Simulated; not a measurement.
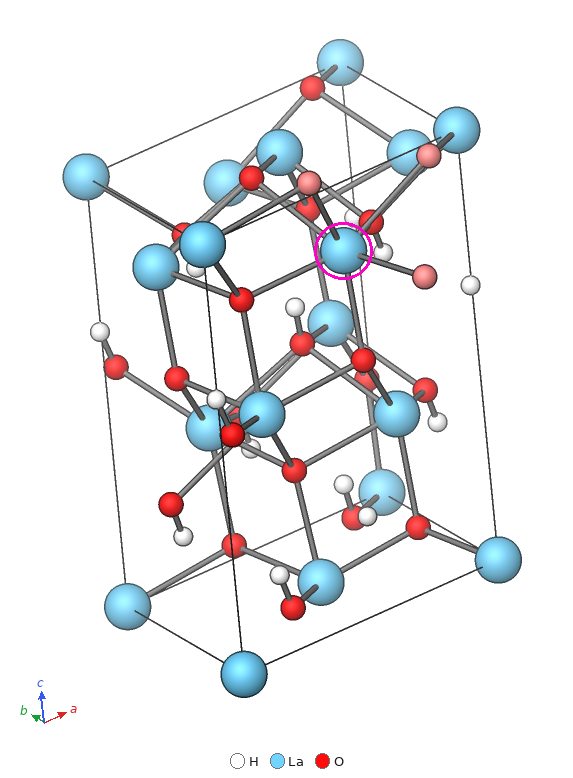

An orthographic ball-and-stick view of the structure, slightly off an axis. Atoms at the boundary of the simulation cell (the box) are drawn once for each face, edge or corner they touch. The neighbours of the ringed atom that lie outside the box are added in fainter colours.

Unit-cell dimensions: a = 7.809 Å, b = 7.809 Å, c = 9.019 Å, α = 71.98°, β = 71.98°, γ = 61.81°.

The composition is LaHO2.

**Give the coordination environment of H.**

One O at about 0.9 Å.

**Look at the ringed atom: what is it and what does it bond to?**

It is a lanthanum atom, bonded to seven O at about 2.4 to 2.7 Å.

**What extended units do the bonds make?**

The bonds build a three-dimensional framework.

Its origin is a structure listed in the Materials Project, repeated into a supercell with a point defect put in. The cell was then strained or its atoms displaced on purpose. The atoms were relaxed in a fixed cell with the program, DFT PBE+U, scalar-relativistic, plane waves, PAW.

The PBE+U relaxation behind this (32 atoms in its input) took 3.2 min of wall time on 8 threads of Intel Xeon 6975P-C (Granite Rapids), with a peak memory of 3.1 GiB. The host was shared with other jobs. The program was a development build.
